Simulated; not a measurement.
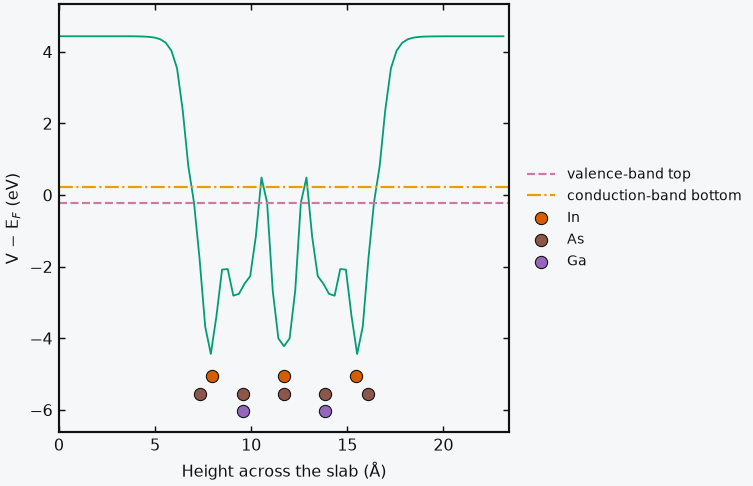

Plane-averaged electrostatic potential energy of an electron across the slab; circles at the bottom mark the heights of the atoms (positions after relaxation).

Input of the run:

```
crystal:
  lattice:
    - [4.2090815489, 0.0, 0.0]
    - [0.0, 5.9997409577, 0.0]
    - [0.0, 0.0, 23.4181630978]
  atoms:
    - { symbol: In, position: [0.0, 0.5, 0.3202642312] }
    - { symbol: As, position: [0.5, 0.7692714417, 0.3202642312] }
    - { symbol: Ga, position: [0.5, 0.0, 0.4101321156] }
    - { symbol: As, position: [0.0, 0.2307285583, 0.4101321156] }
    - { symbol: In, position: [0.0, 0.5, 0.5] }
    - { symbol: As, position: [0.5, 0.7692714417, 0.5] }
    - { symbol: Ga, position: [0.5, 0.0, 0.5898678844] }
    - { symbol: As, position: [0.0, 0.2307285583, 0.5898678844] }
    - { symbol: In, position: [0.0, 0.5, 0.6797357688] }
    - { symbol: As, position: [0.5, 0.7692714417, 0.6797357688] }
basis:
  ecutwfc: 420
kpoints:
  mp_grid: { grid: [8, 6, 1] }
hamiltonian:
  xc: pbe
scf:
  occupations: { method: gaussian, width: 0.1 }
output:
  forces: true
  eigenvalues: true
  write_density: true
  write_potential: true
  elf: true
  volumetric_format: npy
relax:
  adjacent_minimum: "off"
  f_tol: 0.02
  max_steps: 60
efield:
  axis: 3
  dipole_correction: true
  ramp_width: 0.04
```

Run as:
```bash
dft run input.yaml --threads 1 --pin off --max-ram 2560MiB --backend cpu --events-out ev --progress --plain --runs-dir out
```

What are the ionisation potential and the electron affinity of the slab?

From the vacuum level at the right face the ionisation potential is 4.67 eV and the electron affinity 4.20 eV; the left face gives the same. The slab's gap, their difference before rounding, is 0.47 eV. The two vacuum levels nearly agree, so the slab has next to no dipole along its normal.

How thick are slab and vacuum?

The outermost atoms are 8.8 Å apart, which leaves 14.6 Å of vacuum in a cell 23.4 Å high.

Time and hardware: the PBE relaxation behind this (10 atoms in its input) took 12 min of wall time on one thread of Intel Xeon at 2.7 GHz, with a peak memory of 1.2 GiB. The host was shared, so the time is rough. The program was a development build.
